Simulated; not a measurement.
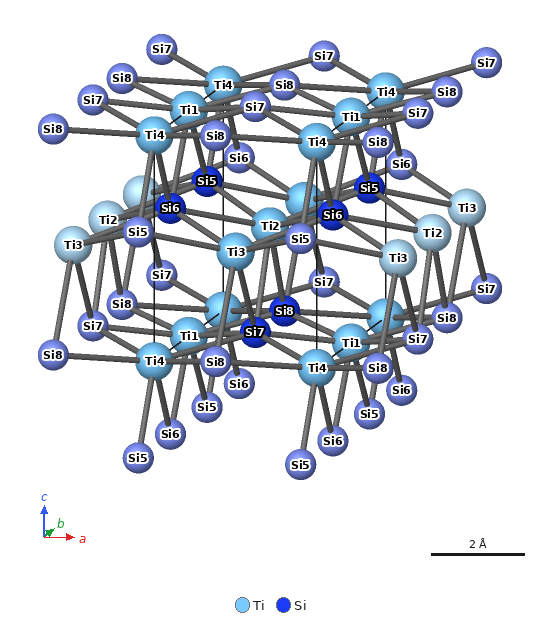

Figure 1. The input geometry of the first run (ball-and-stick view of the cell of the calculation, seen slightly off an axis; neighbours outside the cell are drawn fainter; atoms are numbered from 1 in the order of the input). An atom can appear more than once, as a periodic image.

## TiSi: a changed input and its effect

System: TiSi (8 atoms in the cell).
Method of the first run: DFT LDA, scalar-relativistic, plane waves, PAW, no spin polarisation.

The structure derives from an entry of the Crystallography Open Database. Text and figures count atoms from 1; the logs count them from 0 in places.

## Input, the first run
```yaml
crystal:
  lattice:
    - [3.618, 0.0, 0.0]
    - [0.0, 6.492, 0.0]
    - [0.0, 0.0, 4.973]
  atoms:
    - { symbol: Ti, position: [0.0, 0.5, 0.0] }
    - { symbol: Ti, position: [0.5, 0.5, 0.5] }
    - { symbol: Ti, position: [0.5, 0.0, 0.5] }
    - { symbol: Ti, position: [0.0, 0.0, 0.0] }
    - { symbol: Si, position: [0.0, 0.766, 0.625] }
    - { symbol: Si, position: [0.0, 0.234, 0.625] }
    - { symbol: Si, position: [0.5, 0.288, 0.078] }
    - { symbol: Si, position: [0.5, 0.712, 0.078] }
basis:
  ecutwfc: 420
kpoints:
  mp_grid: { grid: [10, 6, 8] }
hamiltonian:
  xc: lda
scf:
  occupations: { method: gaussian, width: 0.1 }
output:
  forces: true
  stress: true
  eigenvalues: true
```

Command:
```bash
dft run input.yaml --threads 2 --pin off --max-ram 5120MiB --backend cpu --events-out ev --progress --plain --runs-dir out
```

Hardware: 2 threads of Intel Xeon @ 2.50GHz (Skylake/Cascade Lake), 189 GiB of memory available, shared host.

## Output, shortened to warnings, some set-up lines, iterations and results (the first run)
```
Basis set: ecut = 420 eV, 2281 PW (Γ)
Symmetry: 4 space group operations
k-points: 120 of 480 (time reversal used)
Initial density: superposition of atomic densities (neutral atoms: chi_scale 0, normalization atom), corrected by the library's trained network
[...]
SCF iter   1: F=—  HF=-12237.629836 eV  |F-HF|=—  |Δ(HF+E_count)|=         —  Δρ=7.47e-3  dr2=6.38e-2  ethr=1.77e-3  ⟨swp⟩=5.6  Hψ=20000  notcnv=0
SCF iter   2: F=—  HF=-12237.621434 eV  |F-HF|=—  |Δ(HF+E_count)|=   8.40e-3  Δρ=4.15e-3  dr2=1.96e-2  ethr=9.97e-5  ⟨swp⟩=1.0  Hψ=5765  notcnv=0
SCF iter   3: F=—  HF=-12237.617475 eV  |F-HF|=—  |Δ(HF+E_count)|=   3.96e-3  Δρ=6.59e-4  dr2=5.48e-4  ethr=3.06e-5  ⟨swp⟩=2.1  Hψ=5842  notcnv=0
SCF iter   4: F=—  HF=-12237.617316 eV  |F-HF|=—  |Δ(HF+E_count)|=   1.59e-4  Δρ=1.54e-4  dr2=2.96e-5  ethr=8.56e-7  ⟨swp⟩=2.0  Hψ=6419  notcnv=0
SCF iter   5: F=—  HF=-12237.617305 eV  |F-HF|=—  |Δ(HF+E_count)|=   1.04e-5  Δρ=5.87e-5  dr2=4.01e-6  ethr=4.63e-8  ⟨swp⟩=2.0  Hψ=6605  notcnv=0  defer=1
SCF iter   6: F=—  HF=-12237.617304 eV  |F-HF|=—  |Δ(HF+E_count)|=   7.25e-7  Δρ=1.64e-5  dr2=3.22e-7  ethr=6.27e-9  ⟨swp⟩=2.2  Hψ=7964  notcnv=0  defer=1
SCF iter   7: F=-12237.617304 eV  HF=-12237.617304 eV  |F-HF|=5.08e-9  |Δ(HF+E_count)|=   6.61e-8  Δρ=3.24e-6  dr2=1.37e-8  ethr=1.56e-10  ⟨swp⟩=9.2  Hψ=18932  notcnv=0
SCF 1 converged in 7 iterations: F = -12237.617304 eV  dr2 = 1.37e-8
SCF converged after 7 iterations
Free energy (F): -12237.617304 eV
Harris-Foulkes:  -12237.617304 eV  (|F-HF|=5.08e-9)
Internal energy: -12237.586177 eV  (E = F + TS)
E sigma→0 (E₀):  -12237.601741 eV
Entropy (-TS):   -0.031128 eV (-3.891 meV/atom)
Fermi energy:    12.581806 eV
--- Per-component energies (eV) ---
  E_band       = -530.452265
  E_kinetic    = 1278.394393
  E_local      = -3827.097694  (includes V_loc(G=0)·N_el)
  E_nonlocal   = 161.359844
  E_hartree    = 1625.152181
  E_xc         = -617.968931
  E_vxc        = -690.556124  (∫ρ·V_xc dr)
  E_paw        = -5943.714993  (= ΣΔE_a)
  E_vpaw       = -702.857238  (= ΣTr[D̂ρ^β])
  E_aug_tail   = 0.000450  (compensation charges beyond the density's cutoff)
  E_ewald      = -4915.352550
  E_core_change = 1.641124  (= ΣΔE_core)
  E_smearing   = -0.031128  (= −TS)
  E_closure    = -0.000000  (closes the sum)
  Σ components = -12237.617304   (vs F -12237.617304, Δ=0.00e0)
--- Forces (eV/Å), atoms counted from 1 ---
  atom   1  Ti     0.00000000     0.00000000    -0.43199615
  atom   2  Ti    -0.00000000    -0.00000000     1.70860141
  atom   3  Ti     0.00000000    -0.00000000    -0.69759648
  atom   4  Ti    -0.00000000     0.00000000     2.37399069
  atom   5  Si     0.00000000    -1.31170464    -1.13559216
  atom   6  Si    -0.00000000     1.31170464    -1.13559216
  atom   7  Si     0.00000000    -3.27564146    -0.34094720
  atom   8  Si    -0.00000000     3.27564146    -0.34094720
  max |Σ_I F_I| component: 7.92e-5 eV/Å
--- Stress (GPa, compression-positive) ---
        9.853969      -0.000000      -0.000000
       -0.000000      20.158095      -0.000000
       -0.000000      -0.000000      -2.364906
  P = ⅓ Tr σ = 9.2157 GPa (92.157 kbar)
```

The input of the second run differs as follows (lines with − go, lines with + come):
```diff
-  ecutwfc: 420
+  ecutwfc: 500
-  xc: lda
+  xc: r2scan
```

What does this change do to the results?

The total energies belong to different methods, so their difference says nothing on which is more stable or more accurate. The pressure goes from 9.22 to 16.65 GPa. The largest force goes from 3.293 to 3.498 eV/Å. The functional changes from LDA to r2SCAN. The SCF takes 10 iterations against 7. The plane waves at Γ go from 2281 to 2973. On the same kind of shared host the second run took about 2.5 times as long.

## Output, shortened to warnings, some set-up lines, iterations and results (the second run)
```
Basis set: ecut = 500 eV, 2973 PW (Γ), exchange–correlation on 108×192×160 points (64 copies of the dense FFT grid, shifted against one another)
Symmetry: 4 space group operations
k-points: 120 of 480 (time reversal used)
Initial density: superposition of atomic densities (neutral atoms: chi_scale 0, normalization atom), corrected by the library's trained network
[...]
SCF iter   1: F=—  HF=-12574.323738 eV  |F-HF|=—  |Δ(HF+E_count)|=         —  Δρ=1.36e-2  dr2=2.13e-1  dr2_τ=1.07e-1  ethr=1.77e-3  ⟨swp⟩=5.5  Hψ=20415  notcnv=0
SCF iter   2: F=—  HF=-12574.509821 eV  |F-HF|=—  |Δ(HF+E_count)|=   1.86e-1  Δρ=5.19e-3  dr2=2.18e-2  dr2_τ=2.89e-3  ethr=3.33e-4  ⟨swp⟩=2.0  Hψ=9888  notcnv=0  defer=192
SCF iter   3: F=—  HF=-12574.515485 eV  |F-HF|=—  |Δ(HF+E_count)|=   5.66e-3  Δρ=3.01e-3  dr2=8.04e-3  dr2_τ=3.26e-4  ethr=3.41e-5  ⟨swp⟩=1.1  Hψ=4625  notcnv=0  defer=192
SCF iter   4: F=—  HF=-12574.519171 eV  |F-HF|=—  |Δ(HF+E_count)|=   3.69e-3  Δρ=2.44e-3  dr2=1.44e-2  dr2_τ=5.61e-4  ethr=1.26e-5  ⟨swp⟩=2.1  Hψ=7190  notcnv=0  defer=192
SCF iter   5: F=—  HF=-12574.518084 eV  |F-HF|=—  |Δ(HF+E_count)|=   1.09e-3  Δρ=3.84e-4  dr2=1.94e-4  dr2_τ=1.12e-5  ethr=1.26e-5  ⟨swp⟩=2.0  Hψ=5612  notcnv=0  defer=192
SCF iter   6: F=—  HF=-12574.518161 eV  |F-HF|=—  |Δ(HF+E_count)|=   7.73e-5  Δρ=3.21e-4  dr2=2.12e-4  dr2_τ=1.01e-5  ethr=3.02e-7  ⟨swp⟩=2.0  Hψ=6439  notcnv=0  defer=192
SCF iter   7: F=—  HF=-12574.518168 eV  |F-HF|=—  |Δ(HF+E_count)|=   7.04e-6  Δρ=8.44e-5  dr2=1.06e-5  dr2_τ=4.74e-7  ethr=3.02e-7  ⟨swp⟩=2.0  Hψ=5510  notcnv=0  defer=192
SCF iter   8: F=—  HF=-12574.518166 eV  |F-HF|=—  |Δ(HF+E_count)|=   2.01e-6  Δρ=9.71e-5  dr2=2.07e-5  dr2_τ=8.28e-7  ethr=1.66e-8  ⟨swp⟩=2.2  Hψ=6840  notcnv=0  defer=192
SCF iter   9: F=—  HF=-12574.518165 eV  |F-HF|=—  |Δ(HF+E_count)|=   1.08e-6  Δρ=1.79e-5  dr2=5.65e-7  dr2_τ=1.76e-8  ethr=1.66e-8  ⟨swp⟩=2.0  Hψ=5645  notcnv=0  defer=192
SCF iter  10: F=-12574.518165 eV  HF=-12574.518165 eV  |F-HF|=1.87e-9  |Δ(HF+E_count)|=   2.62e-7  Δρ=3.96e-6  dr2=2.39e-8  dr2_τ=8.95e-10  ethr=1.56e-10  ⟨swp⟩=9.0  Hψ=21230 …
SCF 1 converged in 10 iterations: F = -12574.518165 eV  dr2 = 2.39e-8
SCF converged after 10 iterations
Free energy (F): -12574.518165 eV
Harris-Foulkes:  -12574.518165 eV  (|F-HF|=1.87e-9)
Internal energy: -12574.488421 eV  (E = F + TS)
E sigma→0 (E₀):  -12574.503293 eV
Entropy (-TS):   -0.029744 eV (-3.718 meV/atom)
Fermi energy:    12.915533 eV
--- Per-component energies (eV) ---
  E_band       = -581.712648
  E_kinetic    = 1280.160798
  E_local      = -3791.747627  (includes V_loc(G=0)·N_el)
  E_nonlocal   = 135.009153
  E_hartree    = 1616.655477
  E_xc         = -589.358340
  E_vxc        = -748.069045  (∫ρ·V_xc dr)
  E_paw        = -6308.536162  (= ΣΔE_a)
  E_vpaw       = -736.028312  (= ΣTr[D̂ρ^β])
  E_aug_tail   = 0.000391  (compensation charges beyond the density's cutoff)
  E_vtau       = 45.650277  (kinetic-family band-sum trace: ∫τ·v_τ [+ j·A + Jᵃ·Aᵃ] dr)
  E_ewald      = -4915.352550
  E_core_change = -1.319561  (= ΣΔE_core)
  E_smearing   = -0.029744  (= −TS)
  E_closure    = 0.000000  (closes the sum)
  Σ components = -12574.518165   (vs F -12574.518165, Δ=0.00e0)
--- Forces (eV/Å), atoms counted from 1 ---
  atom   1  Ti     0.00000000    -0.00000000    -0.36200864
  atom   2  Ti    -0.00000000    -0.00000000     1.98282613
  atom   3  Ti     0.00000000    -0.00000000    -0.61187691
  atom   4  Ti    -0.00000000     0.00000000     2.63881763
  atom   5  Si     0.00000000    -1.38143395    -1.30892109
  atom   6  Si    -0.00000000     1.38143395    -1.30892109
  atom   7  Si     0.00000000    -3.46036085    -0.51504918
  atom   8  Si    -0.00000000     3.46036085    -0.51504918
  max |Σ_I F_I| component: 1.82e-4 eV/Å
--- Stress (GPa, compression-positive) ---
       17.835338      -0.000000      -0.000000
       -0.000000      28.139294      -0.000000
       -0.000000      -0.000000       3.984219
  P = ⅓ Tr σ = 16.6530 GPa (166.530 kbar)
```

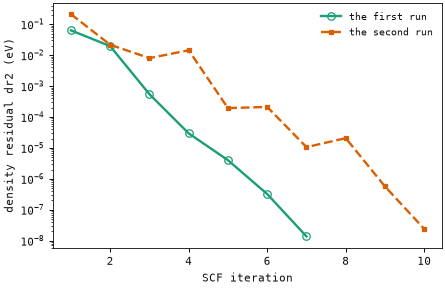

Figure 2. Convergence of the two runs: density residual dr2 against the SCF iteration. The first run takes 7 iterations in all, and the second run takes 10.

## The two runs side by side

```tsv
quantity	the first run	the second run
outcome	converged	converged
free energy per atom (eV)	−1529.7022	−1571.8148
energy per atom, smearing taken to zero (eV)	−1529.7002	−1571.8129
gap on the mesh (eV)	0.00	0.00
pressure (GPa)	9.22	16.65
largest force (eV/Å)	3.293	3.498
SCF iterations	7	10
irreducible k-points	120	120
plane waves at Γ	2281	2973
wall time (shared host)	43 s	1.8 min
```
